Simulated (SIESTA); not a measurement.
**A series of single points on Mn2AlCu3**

System: Mn2AlCu3 (6 atoms in the cell).
Method: Kohn-Sham DFT of a periodic cell, PBEsol, PseudoDojo 0.4 standard, converted to PSML, spin-polarised (SIESTA 5.4.2).

The 5 runs differ only in the geometry, by an even scaling of the cell at fixed fractional positions. The structure derives from a Materials Project entry.

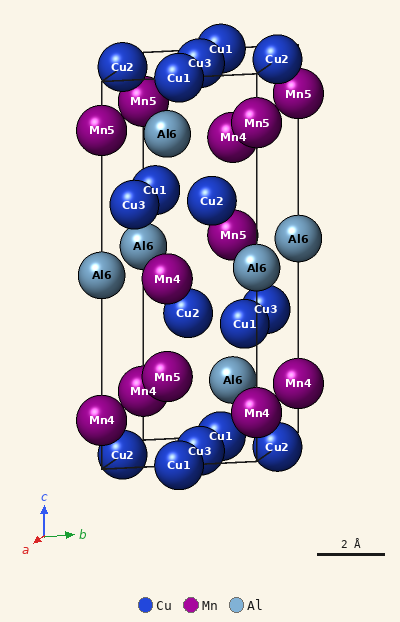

Figure 1. The structure of run 3 (spheres-only view of the cell 3 times as large as that of the calculation, set on its symmetry axes, seen slightly off an axis; atoms are numbered from 1 in the order of the input). An atom can appear more than once, as a periodic image.

### Input of run 3
```
SystemName                      Mn2AlCu3
SystemLabel                     Mn2AlCu3
NumberOfSpecies                 3
NumberOfAtoms                   6
%block ChemicalSpeciesLabel
  1  29 Cu
  2  25 Mn
  3  13 Al
%endblock ChemicalSpeciesLabel

LatticeConstant                 1.0 Ang
%block LatticeVectors
     2.4009669451     1.3861989120     3.9405024107
    -2.4009669451     1.3861989120     3.9405024107
     0.0000000000    -2.7723978240     3.9405024107
%endblock LatticeVectors
AtomicCoordinatesFormat         Fractional
%block AtomicCoordinatesAndAtomicSpecies
     0.0000000000     0.5000000000     0.5000000000  1  Cu
     0.5000000000     0.5000000000     0.0000000000  1  Cu
     0.5000000000     0.0000000000     0.5000000000  1  Cu
     0.1260220000     0.1260220000     0.1260220000  2  Mn
     0.8739780000     0.8739780000     0.8739780000  2  Mn
     0.5000000000     0.5000000000     0.5000000000  3  Al
%endblock AtomicCoordinatesAndAtomicSpecies

%block kgrid.MonkhorstPack
    7   0   0  0.0
    0   7   0  0.0
    0   0   7  0.0
%endblock kgrid.MonkhorstPack
XC.Functional                   GGA
XC.Authors                      PBEsol
PAO.BasisSize                   DZP
PAO.EnergyShift                 0.003 Ry
Mesh.Cutoff                     800 Ry
Spin                            polarized
%block DM.InitSpin
    1   0.600
    2   0.600
    3   0.600
    4   4.000
    5   4.000
    6   0.000
%endblock DM.InitSpin
OccupationFunction              FD
ElectronicTemperature           0.05 eV
MaxSCFIterations                200
SCF.MustConverge                false
SCF.Mixer.Method                Pulay
SCF.Mixer.Weight                0.1
SCF.Mixer.History               10
SCF.DM.Tolerance                5.0e-05
SCF.H.Tolerance                 1.0e-03 eV
WriteForces                     true
Charge.Mulliken                 end
%block PAO.Basis
  Cu 5
  n=3 0 2
    2.374 0.000
  n=4 0 2
    7.224 0.000
  n=3 1 2
    2.662 0.000
  n=4 1 1
    7.224
  n=3 2 2
    4.908 0.000
  Mn 5
  n=3 0 2
    2.738 0.000
  n=4 0 2
    7.595 0.000
  n=3 1 2
    3.070 0.000
  n=4 1 1
    7.595
  n=3 2 2
    5.098 0.000
%endblock PAO.Basis
```

Command:
```bash
siesta < Mn2AlCu3.fdf > Mn2AlCu3.out 2>&1
```

Lattice vectors (Å) and fractional positions of run 3:
```
   2.400967    1.386199    3.940502
  -2.400967    1.386199    3.940502
   0.000000   -2.772398    3.940502
Cu  0.000000  0.500000  0.500000
Cu  0.500000  0.500000 -0.000000
Cu  0.500000  0.000000  0.500000
Mn  0.126022  0.126022  0.126022
Mn  0.873978  0.873978  0.873978
Al  0.500000  0.500000  0.500000
```

Run 2 differs from it as follows:
```diff
-     2.4009669451     1.3861989120     3.9405024107
-    -2.4009669451     1.3861989120     3.9405024107
-     0.0000000000    -2.7723978240     3.9405024107
+     2.3845214499     1.3767041009     3.9135118211
+    -2.3845214499     1.3767041009     3.9135118211
+     0.0000000000    -2.7534082019     3.9135118211
```

### Results, with one run withheld

```csv
run,volume per atom (Å³),"free energy per atom, from the lowest run given (meV)",pressure (GPa)
1,12.580,0.00,2.42
2,12.847,?,?
3,13.115,1.61,−3.08
4,13.383,8.71,−5.35
5,13.650,19.35,−7.30
```

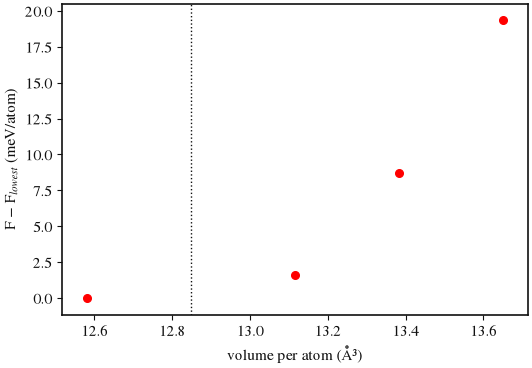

Figure 2. Free energy per atom of the runs given; the dotted line marks run 2.

Fit the runs given and predict run 2.

A quadratic polynomial in V^(−2/3) (the Birch–Murnaghan form), fitted to the 4 runs given, misses them by at most 0.02 meV per atom. With x = V^(−2/3) − 0.17929 Å⁻², it reads F = 2.8116 − 2459.7 x + 3.502e+05 x² (meV per atom). At run 2 it gives −1.42 meV per atom, and the run itself gives −1.48. The slope of the fit gives a pressure −dF/dV of −0.53 GPa there, and the run prints −0.54 GPa. The fit has its minimum at 12.795 Å³ per atom, where V d²F/dV² gives 130 GPa. Cell shape and fractional positions are held, so this is the stiffness under even scaling; the relaxed bulk modulus wasn't computed.

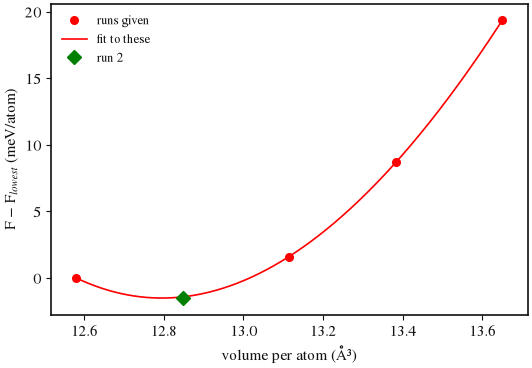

Figure 3. The fit and the withheld run.

### Some lines of the output (run 2)
```
[...]
outcell: Cell volume (Ang**3)        :     77.0832
stepf: Fermi-Dirac step function
siesta: Etot    =    -21161.484084
siesta: FreeEng =    -21161.572934
        iscf     Eharris(eV)        E_KS(eV)     FreeEng(eV)     dDmax    Ef(eV) dHmax(eV)
siesta: E_KS(eV) =           -21447.4267
siesta: E_KS - E_eggbox =    -21447.4267
siesta: Etot    =    -21447.426650
siesta: FreeEng =    -21447.457113
siesta:         Fermi =      -4.095337
siesta: Cell volume =         77.083201 Ang**3
    Orbital volume contribution        =           6.163072 eV
```

Notes: Points of doubt noted for this run: mulliken charges mean little with such far-reaching orbitals. With a small basis of atomic orbitals these values can differ much from converged plane-wave results.

Time and hardware: 5 timed runs behind this (PBEsol single point; inputs of 6 atoms) took 8.6 to 9.6 min of wall time each (median 8.7 min), on one thread of Arm Neoverse V1. Launch command of the longest: `siesta Mn2AlCu3.fdf > Mn2AlCu3.out 2>&1`. The hosts were shared with other jobs.
